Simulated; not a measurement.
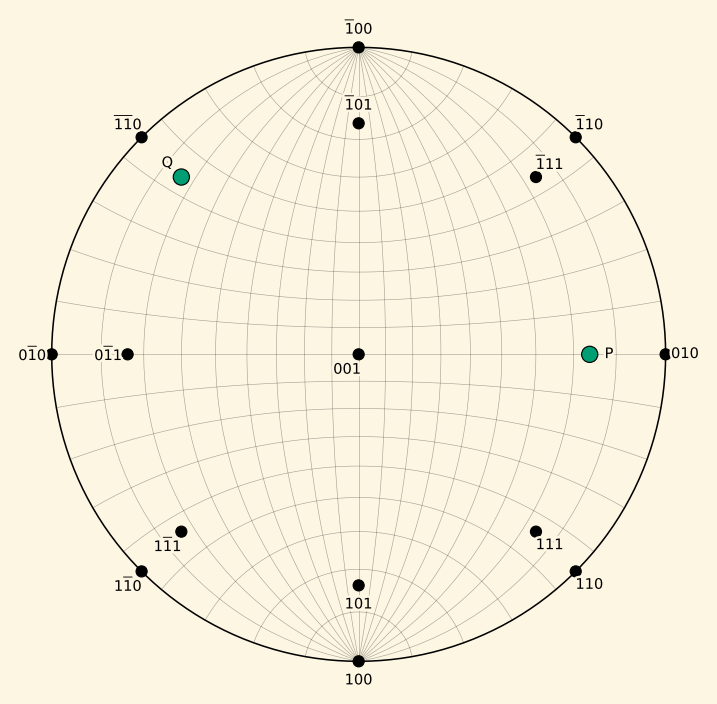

For Zr₂Cu, a calculation's input that goes back to an entry of the Crystallography Open Database (an earlier step may have relaxed or displaced it): stereographic projection of plane normals (upper hemisphere) centred on (0 0 1). The drawing is computed from the coordinates (standard cell, symmetry found to 0.002 Å).

a = 3.220 Å, b = 3.220 Å, c = 11.183 Å, α = 90.00°, β = 90.00°, γ = 90.00°.

**Index the poles marked P, Q.**

P is (0 1 1), 73.9° from the centre; Q is (−1 −1 1), 78.5° from the centre.

**What is the angle between the normals of (−1 1 0) and (1 −1 0), and what are their d_hkl = 1/|g|?**

180.0°; d = 2.277 Å and 2.277 Å.

The run behind this (3 atoms in its input) took 3.5 min (wall time) on one thread (processor not recorded). The program was a development build.
